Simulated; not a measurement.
# VO2: geometry relaxation (part 1 of 2)

- system: VO2 (C2/m, 3 atoms in the cell)
- method: DFT PBE+U+D3(BJ), scalar-relativistic, plane waves, PAW, Ueff = 3.25 eV on V d, spin-polarised

The structure derives from a Materials Project entry. Figures and captions count atoms from 1; the log counts them from 0 in places.

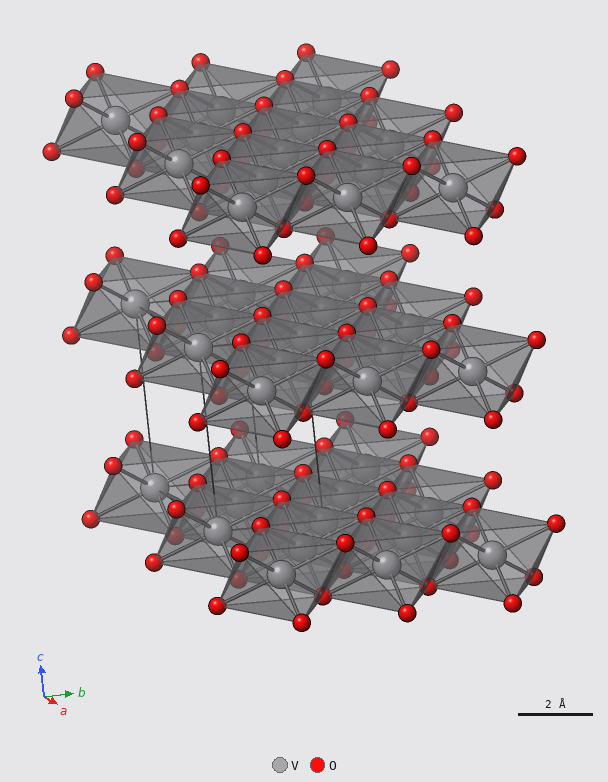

Fig. 1: The structure as given in the input (polyhedral view of the cell 2 times as large as that of the calculation, set on its symmetry axes, repeated 2 × 2 × 2, seen slightly off an axis; polyhedra are completed across the faces of the cell).

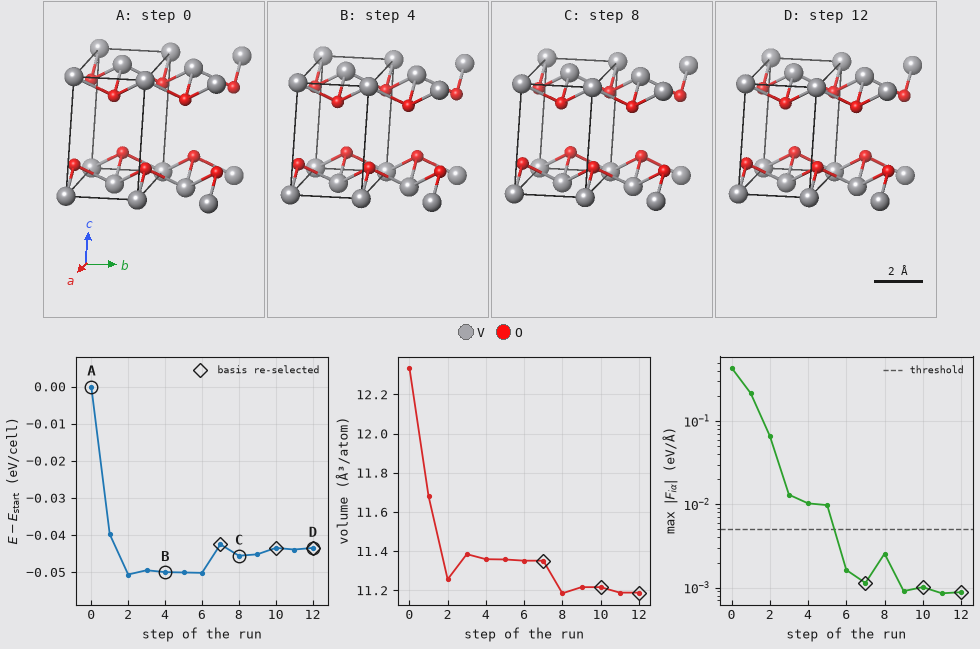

Fig. 2: Frames of the relaxation (ball-and-stick view of the cell 2 times as large as that of the calculation, set on its symmetry axes, repeated 1 × 2 × 1, seen slightly off an axis) above the curves, on which the letters mark them (the first geometry is step 0 here and step 1 in the log).

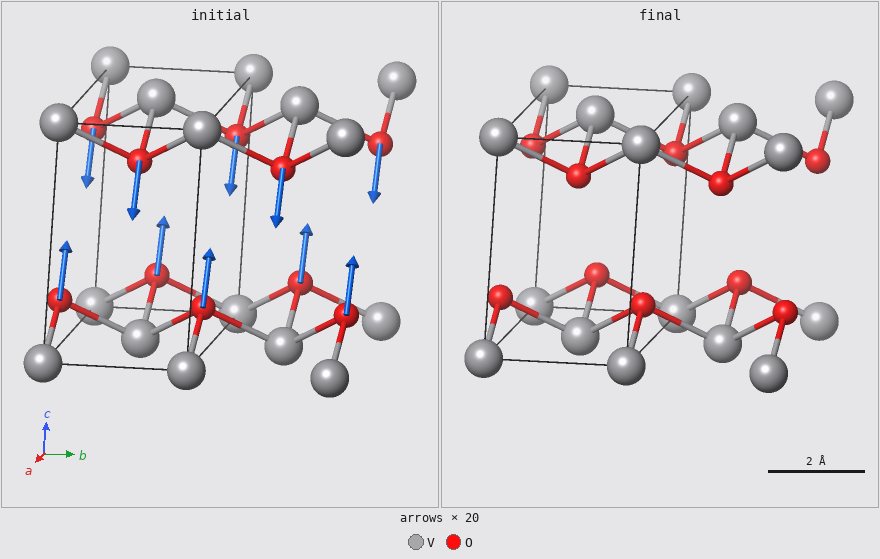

Fig. 3: Before (left) and after (right) the relaxation, at one scale (ball-and-stick view of the cell 2 times as large as that of the calculation, set on its symmetry axes, repeated 1 × 2 × 1, seen slightly off an axis). The blue arrows give the displacements (without the part carried along by the change of the cell), magnified 20 times. Over 9 geometry steps the energy falls by 43.9 meV per cell of the calculation. Largest force component: 0.44 eV/Å at the start, 0.00088 eV/Å at the end. The pressure goes from −6.36 to −0.01 GPa. The basis was re-selected twice at an unchanged geometry, which shifts the energy a little without any move. The largest moves relative to the cell, 0.066 Å, are those of O2 and O3. V stays in place. The volume changes by −9.3 %, with a 5.024 → 4.960 Å (−1.3 %), b 3.067 → 3.049 Å (−0.6 %), c 5.048 → 4.649 Å (−7.9 %), β 107.9° → 107.3°. Among the contacts that change: V1–O2 1.892 → 1.869 Å. The space group stays C2/m (No. 12). The energy change given includes the shifts at the re-selections in mid-walk, which come without any move. A last SCF at the same geometry on a re-selected plane-wave basis shifts the energy by +0.4 meV per cell of the calculation. (Atoms are counted from 1 in the order of the input.)

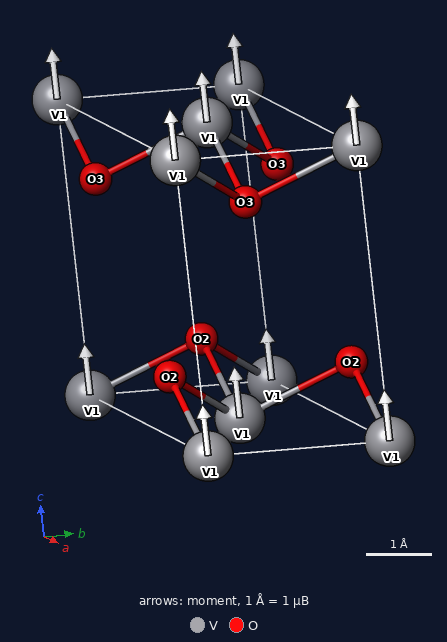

Fig. 4: Magnetic moments of the sites as white arrows (ball-and-stick view of the cell 2 times as large as that of the calculation, set on its symmetry axes, seen slightly off an axis; atoms are numbered from 1 in the order of the input); small moments hardly show. The run is collinear, so the axis drawn is arbitrary. Site moments: V1 (0.83 μB). They are counted near the atoms and needn't add up to the moment of the cell.

These pictures come from the run below.

**Input file**
```yaml
crystal:
  lattice:
    - [2.512075, -1.533597, 0.0]
    - [2.512075, 1.533597, 0.0]
    - [-1.552908, 0.0, 4.803229]
  atoms:
    - { symbol: V, position: [0.0, 0.0, 0.0], spin: 0.93 }
    - { symbol: O, position: [0.738329, 0.738329, 0.20108] }
    - { symbol: O, position: [0.261671, 0.261671, 0.79892] }
basis:
  ecutwfc: 420
kpoints:
  mp_grid: { grid: [10, 10, 6] }
hamiltonian:
  xc: pbe
  dispersion: d3bj
  hubbard: { sites: [{ species: V, l: d, u_eff: 3.25 }] }
scf:
  occupations: { method: gaussian, width: 0.02 }
output:
  forces: true
  stress: true
  eigenvalues: true
  populations: true
magnetization:
  spin_polarized: true
relax:
  adjacent_minimum: "off"
  f_tol: 0.005
  max_steps: 80
  cell: { stress_tol: 0.05 }
```

Launch command:
```bash
dft run input.yaml --threads 1 --pin off --max-ram 2560MiB --backend cpu --events-out ev --progress --plain --runs-dir out
```

**The program's output**
```
V: projections on atomic orbitals take those of the free atom [Ne] 3s2 3p6 3d3 4s2, of charge +0.00 (hamiltonian.pseudopotentials.projection_atoms); the dataset's partial waves leave at most 5.8e-7 of an orbital's norm unspanned inside its sphere
O: projections on atomic orbitals take those of the free atom [He] 2s2 2p4, of charge +0.00 (hamiltonian.pseudopotentials.projection_atoms); the dataset's partial waves leave at most 1.9e-8 of an orbital's norm unspanned inside its sphere
Engine: dft, aarch64-unknown-linux-gnu
Pseudopotentials: kind: paw
Pseudopotential: V, paw, valence charge 13, recommended cutoff 420 eV (normal), V.paw
Pseudopotential: O, paw, valence charge 6, recommended cutoff 420 eV (normal), O.paw
Functional definition: PBE
  parameter kappa = 0.804
  parameter beta = 0.06672455060314922
  exchange = pbe_x(kappa = kappa, mu = beta*pi^2/3)
  correlation = pbe_c(beta = beta)
Crystal: 3 atoms, lattice volume = 37.009 Å³
Basis set: ecut = 420 eV, 715 PW (Γ), exchange–correlation on 40×40×72 points (8 copies of the dense FFT grid, shifted against one another)
Bands: 17, of which v1, the nominal top of the filled ones, is band 13 counted from 1 (12 counted from 0)
Symmetry: 4 space group operations
Space group: C2/m (ITA 12), of the structure as read, at distance tolerance 3.3e-5 Å
Magnetic group: BNS 12.58 (UNI 65), of the structure as read, at distance tolerance 3.3e-5 Å
k-points: 172 of 600
Non-local potential: V, projectors of the file, l = 0: 3, l = 1: 2, l = 2: 3, l = 3: 1
Non-local potential: O, projectors of the file, l = 0: 2, l = 1: 2, l = 2: 1
PAW form: soft (Blöchl's): semilocal exchange-correlation on the pseudo side does not see the compensation charge
PAW one-centre angular grid: V, 590 points (default); XC on 64 Gauss nodes
PAW one-centre angular grid: O, 110 points (default); XC on 64 Gauss nodes
Initial density: superposition of atomic densities (chi_scale 0.1, normalization cell, long waves kept (reshape's long-wave potential 0.08 eV rms))
Starting moments: Σ|m| = 0.93 μB on 1 of 3 sites
Initial wavefunctions: pseudopotential atomic-orbital guess
Functional: x = pbe(κ = 0.804, μ = 0.2195149727645171), c = pbe(β = 0.06672455060314922)
SCF iter   1: F=—  HF=-4046.298173 eV  |F-HF|=—  |Δ(HF+E_count)|=         —  Δρ=5.01e-2 (↑5.01e-2 ↓2.64e-2)  dr2=2.13e0  dr2_m=2.25e-1  M=1.000 μB ∫|m|=1.410 μB  β_m=1.00  ethr=3.10e-3  ⟨swp⟩=5.9  Hψ=26646  notcnv=0
preconditioner: auto → none  [metal: Δε(μ)=0.005 eV  Ē_g=9.082 eV  σ=0.020 eV  W_gap=0.14  n_scr=8 (ndim 8)  ℏωp=25.2 eV  f_vac=0.083  D(μ)=3.22/eV (n_scr^D=34)  sad-step TF]
SCF iter   2: F=—  HF=-4046.316137 eV  |F-HF|=—  |Δ(HF+E_count)|=   1.80e-2  Δρ=2.63e-2 (↑2.63e-2 ↓1.96e-2)  dr2=1.01e0  dr2_m=2.36e-2  M=1.000 μB ∫|m|=1.475 μB  β_m=1.00  ethr=3.10e-3  ⟨swp⟩=2.0  Hψ=9933  notcnv=0  defer=173
SCF iter   3: F=—  HF=-4046.273351 eV  |F-HF|=—  |Δ(HF+E_count)|=   4.28e-2  Δρ=1.69e-2 (↑1.69e-2 ↓1.19e-2)  dr2=3.27e-1  dr2_m=6.15e-3  M=1.000 μB ∫|m|=1.497 μB  β_m=1.00  ethr=3.10e-3  ⟨swp⟩=2.0  Hψ=9352  notcnv=0  defer=173
SCF iter   4: F=—  HF=-4046.374917 eV  |F-HF|=—  |Δ(HF+E_count)|=   1.02e-1  Δρ=8.79e-3 (↑8.79e-3 ↓4.65e-3)  dr2=2.48e-2  dr2_m=4.50e-3  M=1.000 μB ∫|m|=1.441 μB  β_m=0.30  ethr=1.31e-3  ⟨swp⟩=2.5  Hψ=10573  notcnv=0  defer=172
SCF iter   5: F=—  HF=-4046.490342 eV  |F-HF|=—  |Δ(HF+E_count)|=   1.15e-1  Δρ=7.13e-3 (↑7.13e-3 ↓2.10e-3)  dr2=9.23e-3  dr2_m=5.33e-3  M=1.000 μB ∫|m|=1.413 μB  β_m=0.30  ethr=9.93e-5  ⟨swp⟩=2.4  Hψ=10912  notcnv=0  defer=172
SCF iter   6: F=—  HF=-4046.558983 eV  |F-HF|=—  |Δ(HF+E_count)|=   6.86e-2  Δρ=5.30e-3 (↑5.30e-3 ↓2.23e-3)  dr2=2.58e-3  dr2_m=4.37e-3  M=1.000 μB ∫|m|=1.390 μB  β_m=0.30  ethr=3.69e-5  ⟨swp⟩=2.8  Hψ=11705  notcnv=0  defer=172
SCF iter   7: F=—  HF=-4046.596418 eV  |F-HF|=—  |Δ(HF+E_count)|=   3.74e-2  Δρ=3.57e-3 (↑3.57e-3 ↓2.95e-3)  dr2=1.86e-4  dr2_m=3.48e-3  M=1.000 μB ∫|m|=1.370 μB  β_m=0.30  ethr=1.03e-5  ⟨swp⟩=2.3  Hψ=10568  notcnv=0  defer=172
SCF iter   8: F=—  HF=-4046.617679 eV  |F-HF|=—  |Δ(HF+E_count)|=   2.13e-2  Δρ=3.60e-3 (↑3.60e-3 ↓2.35e-3)  dr2=5.59e-4  dr2_m=2.97e-3  M=1.000 μB ∫|m|=1.349 μB  β_m=0.30  ethr=7.42e-7  ⟨swp⟩=2.0  Hψ=10654  notcnv=0  defer=172
SCF iter   9: F=—  HF=-4046.629738 eV  |F-HF|=—  |Δ(HF+E_count)|=   1.21e-2  Δρ=2.75e-3 (↑2.39e-3 ↓2.75e-3)  dr2=7.21e-5  dr2_m=2.23e-3  M=1.000 μB ∫|m|=1.333 μB  β_m=0.30  ethr=7.42e-7  ⟨swp⟩=2.1  Hψ=11493  notcnv=0  defer=172
SCF iter  10: F=—  HF=-4046.636766 eV  |F-HF|=—  |Δ(HF+E_count)|=   7.03e-3  Δρ=2.85e-3 (↑2.85e-3 ↓1.90e-3)  dr2=3.63e-4  dr2_m=1.90e-3  M=1.000 μB ∫|m|=1.317 μB  β_m=0.30  ethr=2.88e-7  ⟨swp⟩=2.0  Hψ=10830  notcnv=0  defer=172
SCF iter  11: F=—  HF=-4046.641038 eV  |F-HF|=—  |Δ(HF+E_count)|=   4.27e-3  Δρ=3.00e-3 (↑8.81e-4 ↓3.00e-3)  dr2=1.85e-3  dr2_m=1.24e-3  M=1.000 μB ∫|m|=1.308 μB  β_m=0.30  ethr=2.88e-7  ⟨swp⟩=3.0  Hψ=12359  notcnv=0  defer=172
SCF iter  12: F=—  HF=-4046.643200 eV  |F-HF|=—  |Δ(HF+E_count)|=   2.16e-3  Δρ=2.19e-3 (↑2.19e-3 ↓1.53e-3)  dr2=1.72e-4  dr2_m=1.17e-3  M=1.000 μB ∫|m|=1.293 μB  β_m=0.30  ethr=2.88e-7  ⟨swp⟩=2.3  Hψ=11983  notcnv=0  defer=172
SCF iter  13: F=—  HF=-4046.644684 eV  |F-HF|=—  |Δ(HF+E_count)|=   1.48e-3  Δρ=1.61e-3 (↑1.61e-3 ↓1.59e-3)  dr2=7.63e-7  dr2_m=8.67e-4  M=1.000 μB ∫|m|=1.284 μB  β_m=0.30  ethr=2.88e-7  ⟨swp⟩=2.2  Hψ=9480  notcnv=0  defer=172
SCF iter  14: F=—  HF=-4046.645629 eV  |F-HF|=—  |Δ(HF+E_count)|=   9.44e-4  Δρ=1.64e-3 (↑1.64e-3 ↓1.21e-3)  dr2=7.77e-5  dr2_m=6.89e-4  M=1.000 μB ∫|m|=1.275 μB  β_m=0.30  ethr=3.05e-9  ⟨swp⟩=3.0  Hψ=12166  notcnv=0  defer=172
SCF iter  15: F=—  HF=-4046.646213 eV  |F-HF|=—  |Δ(HF+E_count)|=   5.85e-4  Δρ=1.29e-3 (↑1.29e-3 ↓1.17e-3)  dr2=6.63e-6  dr2_m=5.12e-4  M=1.000 μB ∫|m|=1.268 μB  β_m=0.30  ethr=3.05e-9  ⟨swp⟩=3.1  Hψ=12352  notcnv=0  defer=172
Mixer restart at iter 15: flushing history
spin-set hold released at iteration 15 (site moments' squared step at or under half its running peak, from the soft ceiling on): the magnetisation degrees of freedom join the quasi-Newton model from the next iteration; the mixer history was flushed
SCF iter  16: F=—  HF=-4046.646596 eV  |F-HF|=—  |Δ(HF+E_count)|=   3.82e-4  Δρ=1.10e-3 (↑1.10e-3 ↓1.04e-3)  dr2=1.95e-6  dr2_m=3.87e-4  M=1.000 μB ∫|m|=1.262 μB  β_m=0.45  ethr=3.05e-9  ⟨swp⟩=3.2  Hψ=11945  notcnv=0  defer=172
SCF iter  17: F=—  HF=-4046.647338 eV  |F-HF|=—  |Δ(HF+E_count)|=   7.42e-4  Δρ=8.89e-4 (↑8.89e-4 ↓1.64e-4)  dr2=2.16e-4  dr2_m=9.29e-5  M=1.000 μB ∫|m|=1.240 μB  β_m=0.52  ethr=3.05e-9  ⟨swp⟩=4.4  Hψ=15809  notcnv=0  defer=172
Mixer restart at iter 17: flushing history
SCF iter  18: F=—  HF=-4045.982417 eV  |F-HF|=—  |Δ(HF+E_count)|=         —  Δρ=1.88e-3 (↑1.88e-3 ↓5.64e-4)  dr2=3.94e-4  dr2_m=3.30e-4  M=1.000 μB ∫|m|=1.222 μB  β_m=1.00  ethr=3.05e-9  ⟨swp⟩=5.6  Hψ=19860  notcnv=0  defer=172
Mixer restart at iter 18: flushing history
SCF iter  19: F=—  HF=-4046.647007 eV  |F-HF|=—  |Δ(HF+E_count)|=   6.65e-1  Δρ=2.09e-3 (↑2.09e-3 ↓1.11e-3)  dr2=3.00e-3  dr2_m=1.34e-4  M=1.000 μB ∫|m|=1.218 μB  β_m=0.52  ethr=2.00e-4  ⟨swp⟩=2.0  Hψ=8273  notcnv=0  defer=172
SCF iter  20: F=—  HF=-4046.649120 eV  |F-HF|=—  |Δ(HF+E_count)|=   2.11e-3  Δρ=3.27e-3 (↑3.27e-3 ↓2.65e-3)  dr2=1.40e-2  dr2_m=8.84e-5  M=1.000 μB ∫|m|=1.226 μB  β_m=0.52  ethr=1.20e-5  ⟨swp⟩=2.5  Hψ=12710  notcnv=0  defer=172
SCF iter  21: F=—  HF=-4046.647203 eV  |F-HF|=—  |Δ(HF+E_count)|=   1.92e-3  Δρ=8.32e-4 (↑8.32e-4 ↓4.17e-4)  dr2=3.80e-4  dr2_m=3.75e-5  M=1.000 μB ∫|m|=1.220 μB  β_m=0.62  ethr=1.20e-5  ⟨swp⟩=2.3  Hψ=10606  notcnv=0  defer=172
SCF iter  22: F=—  HF=-4046.647413 eV  |F-HF|=—  |Δ(HF+E_count)|=   2.10e-4  Δρ=1.92e-4 (↑1.92e-4 ↓7.54e-5)  dr2=5.14e-6  dr2_m=5.16e-6  M=1.000 μB ∫|m|=1.223 μB  β_m=0.65  ethr=1.52e-6  ⟨swp⟩=2.3  Hψ=9052  notcnv=0  defer=172
SCF iter  23: F=—  HF=-4046.647437 eV  |F-HF|=—  |Δ(HF+E_count)|=         —  Δρ=9.39e-5 (↑9.39e-5 ↓6.11e-5)  dr2=4.37e-7  dr2_m=1.77e-6  M=1.000 μB ∫|m|=1.224 μB  β_m=1.00  ethr=2.06e-8  ⟨swp⟩=2.0  Hψ=9977  notcnv=0  defer=172
Mixer restart at iter 23: flushing history
SCF iter  24: F=—  HF=-4046.095143 eV  |F-HF|=—  |Δ(HF+E_count)|=         —  Δρ=2.12e-2 (↑2.12e-2 ↓3.57e-5)  dr2=1.14e-1  dr2_m=3.83e-2  M=1.000 μB ∫|m|=1.433 μB  ethr=2.00e-4  ⟨swp⟩=1.5  Hψ=6694  notcnv=0  defer=172
Mixer restart at iter 24: flushing history
SCF iter  25: F=—  HF=-4046.647434 eV  |F-HF|=—  |Δ(HF+E_count)|=         —  Δρ=6.91e-5 (↑6.91e-5 ↓5.55e-5)  dr2=1.99e-7  dr2_m=1.20e-6  M=1.000 μB ∫|m|=1.224 μB  β_m=0.65  ethr=1.75e-9  ⟨swp⟩=4.9  Hψ=23945  notcnv=0  defer=172
SCF iter  26: F=—  HF=-4046.647436 eV  |F-HF|=—  |Δ(HF+E_count)|=   1.87e-6  Δρ=4.26e-5 (↑4.17e-5 ↓4.26e-5)  dr2=3.19e-7  dr2_m=4.84e-7  M=1.000 μB ∫|m|=1.225 μB  β_m=0.82  ethr=7.98e-10  ⟨swp⟩=2.0  Hψ=12716  notcnv=0  defer=172
SCF iter  27: F=—  HF=-4046.647438 eV  |F-HF|=—  |Δ(HF+E_count)|=   2.36e-6  Δρ=9.21e-5 (↑9.21e-5 ↓4.52e-5)  dr2=7.20e-6  dr2_m=2.58e-7  M=1.000 μB ∫|m|=1.225 μB  β_m=0.45  ethr=7.98e-10  ⟨swp⟩=3.0  Hψ=11141  notcnv=0  defer=172  recentre
SCF iter  28: F=—  HF=-4046.647438 eV  |F-HF|=—  |Δ(HF+E_count)|=   5.92e-7  Δρ=2.30e-5 (↑2.30e-5 ↓1.90e-5)  dr2=1.85e-7  dr2_m=8.29e-8  M=1.000 μB ∫|m|=1.225 μB  β_m=0.66  ethr=7.98e-10  ⟨swp⟩=2.7  Hψ=10444  notcnv=0  defer=172
SCF iter  29: F=—  HF=-4046.647438 eV  |F-HF|=—  |Δ(HF+E_count)|=   7.80e-7  Δρ=1.60e-5 (↑1.60e-5 ↓9.34e-6)  dr2=2.69e-8  dr2_m=4.07e-8  M=1.000 μB ∫|m|=1.226 μB  β_m=0.83  ethr=4.00e-10  ⟨swp⟩=4.6  Hψ=23900  notcnv=0
iter 30 did not close the SCF: its close was put off for a magnetic moment that had not settled (scf_convergence_deferred on its scf_iter line)
SCF iter  30: F=-4046.647439 eV  HF=-4046.647439 eV  |F-HF|=1.21e-8  |Δ(HF+E_count)|=   4.74e-7  Δρ=1.18e-5 (↑1.18e-5 ↓2.86e-6)  dr2=4.11e-8  dr2_m=1.24e-8  M=1.000 μB ∫|m|=1.226 μB  β_m=0.91  ethr=1.07e-10  ⟨swp⟩=5.1  Hψ=24180  notcnv=0
iter 31 did not close the SCF: its close was put off for a magnetic moment that had not settled (scf_convergence_deferred on its scf_iter line)
SCF iter  31: F=-4046.647439 eV  HF=-4046.647439 eV  |F-HF|=1.33e-8  |Δ(HF+E_count)|=   7.54e-8  Δρ=4.79e-6 (↑4.79e-6 ↓3.59e-6)  dr2=1.88e-8  dr2_m=3.84e-9  M=1.000 μB ∫|m|=1.226 μB  β_m=0.88  ethr=1.07e-10  ⟨swp⟩=2.1  Hψ=19597  notcnv=0
SCF iter  32: F=-4046.647439 eV  HF=-4046.647439 eV  |F-HF|=2.73e-10  |Δ(HF+E_count)|=  5.64e-10  Δρ=1.80e-6 (↑1.80e-6 ↓1.25e-6)  dr2=6.17e-10  dr2_m=6.85e-10  M=1.000 μB ∫|m|=1.226 μB  ethr=7.53e-11  ⟨swp⟩=2.0  Hψ=18800  notcnv=0
SCF 1 converged in 32 iterations: F = -4046.647439 eV  dr2 = 6.17e-10
  greatest PAW one-centre occupation: 1.000 electrons in one spin orbital (limit 2), on the V atom at site 0 (counted from 0), in its partial waves of l = 0
relax step   1: F+E_penalty+E_count = -4046.64743901 eV  Δ(F+E_penalty+E_count) = +0.000e0 eV  max|allowed force component| = 4.360e-1 eV/Å  Δτ_max = 0.0000 Å  P = -6.358 GPa  Ω = 37.009 Å³  (32 SCF iters, dr2 threshold 1.00e-7 eV, accepted)
Crystal: 3 atoms, lattice volume = 35.045 Å³
Basis set: ecut = 420 eV, 679 PW (Γ), exchange–correlation on 40×40×72 points (8 copies of the dense FFT grid, shifted against one another)
Initial density: handed on by an earlier stage of this run
Starting moments: Σ|m| = 0.93 μB on 1 of 3 sites; this step starts from the density that it was given
Initial wavefunctions: those handed on with the density
iter 1 solved again at ethr=3.32e-5 eV; its pass at ethr=3.10e-3 eV (dr2=8.30e-3 eV) is discarded
```

Run time: a run of the PBE+U+D3(BJ) cell relaxation behind this (3 atoms in its input) took 4.6 min of wall time on one thread of Arm Neoverse V1, with a peak memory of 0.57 GiB. The host was shared with other jobs. The program was a development build.
